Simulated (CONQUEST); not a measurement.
# PtSe₂: single-point calculation at one volume of an equation of state

System: PtSe₂ (P-3m1, 6 atoms in the cell).
Method: Kohn-Sham DFT of a periodic cell, PBEsol, PseudoDojo NC PBEsol, no spin polarisation (CONQUEST 1.3).

The structure derives from an entry of the Crystallography Open Database. It belongs to a series of runs on one base structure; here: volume scaled by 1.06.

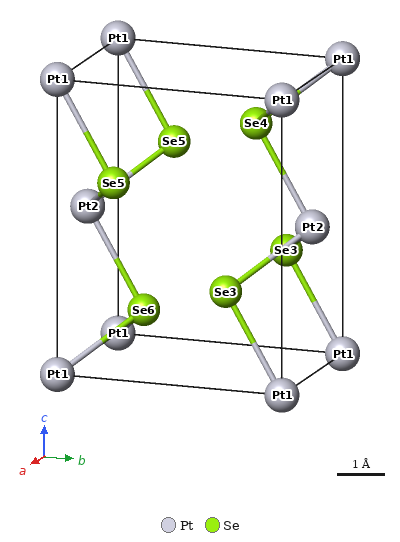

Fig. 1: The structure as given in the input (ball-and-stick view of the cell of the calculation, seen slightly off an axis; atoms are numbered from 1 in the order of the input). An atom can appear more than once, as a periodic image. Near neighbours in the periodic cell (some may lie outside the picture): Pt has 6 Se at 2.54 Å; Se has 3 Pt at 2.54 Å.

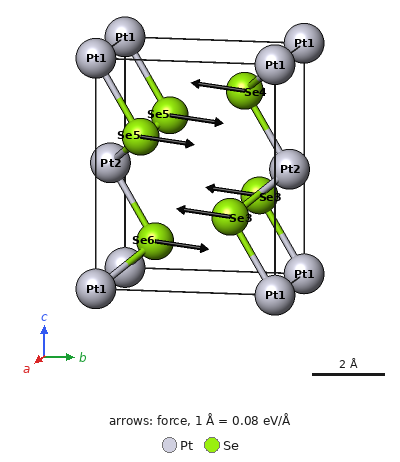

Fig. 2: Forces on the atoms as black arrows (ball-and-stick view of the cell of the calculation, seen slightly off an axis; atoms are numbered from 1 in the order of the input). The largest act on all 4 Se atoms (0.13 eV/Å). The geometry is not a stationary point of this energy.

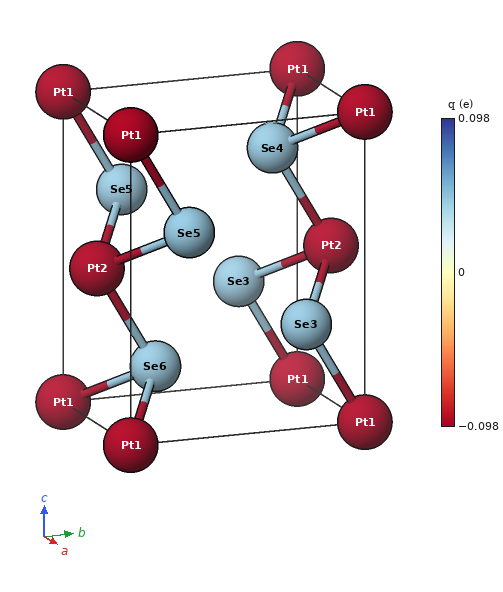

Fig. 3: Mulliken charges, as the colour of each atom (ball-and-stick view of the cell of the calculation, seen slightly off an axis; atoms are numbered from 1 in the order of the input; Mulliken charges depend strongly on the basis). By element: Pt −0.09 and Se +0.05 e.

The input that produced these results follows, with the program's output.

### The input
```
IO.Title PtSe2
IO.Coordinates coords.dat
IO.FractionalAtomicCoords T
IO.Iprint 2
IO.Iprint_init 1
General.NumberOfSpecies 2
General.PseudopotentialType hamann
AtomMove.TypeOfRun static
AtomMove.FullStress T
Grid.PointsAlongX 36
Grid.PointsAlongY 48
Grid.PointsAlongZ 64
DM.SolutionMethod diagon
Diag.MPMesh T
Diag.GammaCentred T
Diag.MPMeshX 7
Diag.MPMeshY 5
Diag.MPMeshZ 4
Diag.kT 0.00183747
minE.SCTolerance 1e-6
SC.MaxIters 100
IO.AtomChargeOutput T
%block ChemicalSpeciesLabel
1 195.080 Pt
2 78.960 Se
%endblock
```

Launched with:
```bash
OMP_NUM_THREADS=1 Conquest
```

### Log
```
Simulation cell dimensions:     7.1754 a0 x     9.7534 a0 x    12.4281 a0

      Atomic coordinates (a0)
         Atom         X         Y         Z  Species
            1    0.0000    0.0000    0.0000        1
            2    3.5877    0.0000    6.2140        1
            3    0.0000    7.3151    4.1427        2
            4    3.5877    7.3151   10.3567        2
            5    0.0000    2.4384    8.2854        2
            6    3.5877    2.4384    2.0713        2

         Monkhorst-Pack mesh:   7 x   5 x   4 gamma-centred
        This calculation includes non-local pseudopotentials,
         with a maximum core radius of      7.20632768

    Job title: PtSe2
    Job to be run: static calculation

    Ground state search:
      Support functions represented with PAO basis
      1:1 PAO to SF mapping
      Non-spin-polarised electrons
      Solving for the K matrix using diagonalisation
      Using Fermi-Dirac smearing

    Integration grid size:     36 x   48 x   64

    Integration grid spacing:  0.199 a0 x 0.203 a0 x 0.194 a0

    Number of species:  2
    --------------------------------------------------------
    |   #  mass (au)  Charge (e)  SF Rad (a0)  NSF  Label  |
    --------------------------------------------------------
    |   1    195.080      18.000        7.518   19  Pt     |
    |   2     78.960      16.000        6.705   18  Se     |
    --------------------------------------------------------
          SCF tolerance:                 0.00000100
          SCF iterations:               100

    LibXC version:  6. 2. 2
    Using the GGA functional Perdew, Burke & Ernzerhof SOL
    Using the GGA functional Perdew, Burke & Ernzerhof SOL

           radial cut-off to be used is taken to be max PAO cut-off radius for this species:    7.206328

           greatest ang. mom. for making density from PAOs:  2

           radial cut-off to be used is taken to be max PAO cut-off radius for this species:    6.366323

           greatest ang. mom. for making density from PAOs:  2
    Minimum blocs/proc is     1728. Maximum blocs/proc is     1728
    set_atom_dens: In set_atomic_density, electrons :     100.000000000000
 matrix_size & matrix_size_padH =          110         110

    Screened ion int: energy:    -572.399410599207 Ha

    new_SC_potl: Starting.  Tolerance:  0.10000E-05

    PulayMixSC: Starting Pulay mixing, A_up =  0.500 A_dn =  0.500
    PulayMixSC: Spin non-polarised calculation.
          Harris-Foulkes Energy            :      -745.621156301438077 Ha
          GroundState Energy (E-(1/2)TS)   :      -745.621168654060511 Ha
          Free Energy (E-TS)               :      -745.621181006682946 Ha
          DFT Total Energy                 :      -745.335426793705551 Ha
          Total number of electrons        :       100.000000000000696
    PulayMixSC: Pulay iteration     1 residual:              0.25336E-02
          Harris-Foulkes Energy            :      -745.675260104764675 Ha
          GroundState Energy (E-(1/2)TS)   :      -745.675565481451372 Ha
          Free Energy (E-TS)               :      -745.675870858137955 Ha
          DFT Total Energy                 :      -745.130672679483951 Ha
          Total number of electrons        :       100.000033289495789
    PulayMixSC: Pulay iteration     2 residual:              0.22267E-02
          Harris-Foulkes Energy            :      -745.562561322917418 Ha
          GroundState Energy (E-(1/2)TS)   :      -745.562647502812638 Ha
          Free Energy (E-TS)               :      -745.562733682707972 Ha
          DFT Total Energy                 :      -745.516214680135135 Ha
          Total number of electrons        :       100.000041732884398
    PulayMixSC: Pulay iteration     3 residual:              0.94423E-03
          Harris-Foulkes Energy            :      -745.552632042939308 Ha
          GroundState Energy (E-(1/2)TS)   :      -745.552882417802152 Ha
          Free Energy (E-TS)               :      -745.553132792665110 Ha
          DFT Total Energy                 :      -745.552270173964530 Ha
          Total number of electrons        :       100.000061908809968
    PulayMixSC: Pulay iteration     4 residual:              0.67619E-04
          Harris-Foulkes Energy            :      -745.552578108841317 Ha
          GroundState Energy (E-(1/2)TS)   :      -745.552814189315086 Ha
          Free Energy (E-TS)               :      -745.553050269788855 Ha
          DFT Total Energy                 :      -745.552501638904687 Ha
          Total number of electrons        :       100.000065015022429
    PulayMixSC: Pulay iteration     5 residual:              0.31059E-04
          Harris-Foulkes Energy            :      -745.552549645082991 Ha
          GroundState Energy (E-(1/2)TS)   :      -745.552792524559322 Ha
          Free Energy (E-TS)               :      -745.553035404035768 Ha
          DFT Total Energy                 :      -745.552546800159234 Ha
          Total number of electrons        :       100.000065812918791
    PulayMixSC: Pulay iteration     6 residual:              0.61604E-05
          Harris-Foulkes Energy            :      -745.552551978554789 Ha
          GroundState Energy (E-(1/2)TS)   :      -745.552793297333778 Ha
          Free Energy (E-TS)               :      -745.553034616112882 Ha
          DFT Total Energy                 :      -745.552551380786326 Ha
          Total number of electrons        :       100.000065829312774
    PulayMixSC: Pulay iteration     7 residual:              0.27616E-05
          Harris-Foulkes Energy            :      -745.552551162450186 Ha
          GroundState Energy (E-(1/2)TS)   :      -745.552792904236867 Ha
          Free Energy (E-TS)               :      -745.553034646023434 Ha
          DFT Total Energy                 :      -745.552551151194393 Ha
          Total number of electrons        :       100.000064764827428
    PulayMixSC: Pulay iteration     8 residual:              0.34060E-06
    PulayMixSC: Reached SCF tolerance of  0.34060E-06 after      8 iterations
      | Number of electrons      =       100.000065
      |* band energy as 2Tr[K.H] =      -135.058166979963374 Ha
      |  screened ion-ion energy =      -572.399410599206590 Ha
      |  Ha correction           =         3.321919923310917 Ha
      |  XC correction           =       -41.416917955120020 Ha
      | GS Energy as E-(1/2)TS   =      -745.552792904236867 Ha
      | Free Energy as E-TS      =      -745.553034646023434 Ha
      |* Harris-Foulkes energy   =      -745.552551162450186 Ha
      |* DFT total energy        =      -745.552551151194393 Ha
      |  estimated accuracy      =        -0.000000011255793 Ha

    force: Forces on atoms (Ha/a0)
    force:  Atom   X              Y              Z
    force:     1  -0.0000000000   0.0000000000   0.0000000000
    force:     2   0.0000000000   0.0000000000  -0.0000000000
    force:     3  -0.0000000000  -0.0024296077   0.0002731311
    force:     4   0.0000000000  -0.0024296077   0.0002731311
    force:     5  -0.0000000000   0.0024296077  -0.0002731311
    force:     6   0.0000000000   0.0024296077  -0.0002731311

    force: Maximum force :        0.00242961(Ha/a0) on atom         5 in y direction
    force: Force Residual:        0.00199626 Ha/a0
    force: Total stress:          2.28076018     0.00000000     0.00000000 GPa
                             0.00000000     1.16405982     0.01788485
                             0.00000000     0.01788485     2.32696678
    force: Average pressure:     -1.92392893 GPa

    force: Finished force
    get_E_and_F: Change in energy during last step of electronic optimisation:  0.81610E-06

    BIBLIOGRAPHY: Please consider citing the following references in the conquest.bib file

    CONQUEST:         Bowler2002pt, Miyazaki2004, Nakata2020
    Basis:            Bowler2019
    DM:               Bowler:2006xr
    Pseudopotentials: Hamann2013, Bowler2019
    XC references from LibXC:
```

### File coords.dat
```
    7.1753621896     0.0000000000     0.0000000000
    0.0000000000     9.7534058549     0.0000000000
    0.0000000000     0.0000000000    12.4280918743
6
  0.0000000000   0.0000000000   0.0000000000 1 T T T
  0.5000000000   0.0000000000   0.5000000000 1 T T T
  0.0000000000   0.7500000000   0.3333333330 2 T T T
  0.5000000000   0.7500000000   0.8333333330 2 T T T
  0.0000000000   0.2500000000   0.6666666670 2 T T T
  0.5000000000   0.2500000000   0.1666666670 2 T T T
```

### Summary

```json
{"quantity": "outcome", "value": "converged"}
{"quantity": "space group (tolerance 0.01 Å)", "value": "P-3m1 (164)"}
{"quantity": "electrons treated", "value": "100"}
{"quantity": "free energy", "value": "−20287.5316 eV"}
{"quantity": "gap on the k-point mesh", "value": "none (metallic)"}
{"quantity": "pressure", "value": "−1.92 GPa"}
{"quantity": "largest force (length of the vector)", "value": "0.126 eV/Å"}
{"quantity": "hardware", "value": "1 thread of AMD EPYC (Zen 5), 32 GiB of memory available, shared host"}
{"quantity": "wall time", "value": "49 s"}
{"quantity": "peak memory", "value": "0.84 GiB"}
```

Spin–orbit coupling is left out, which matters for Pt.
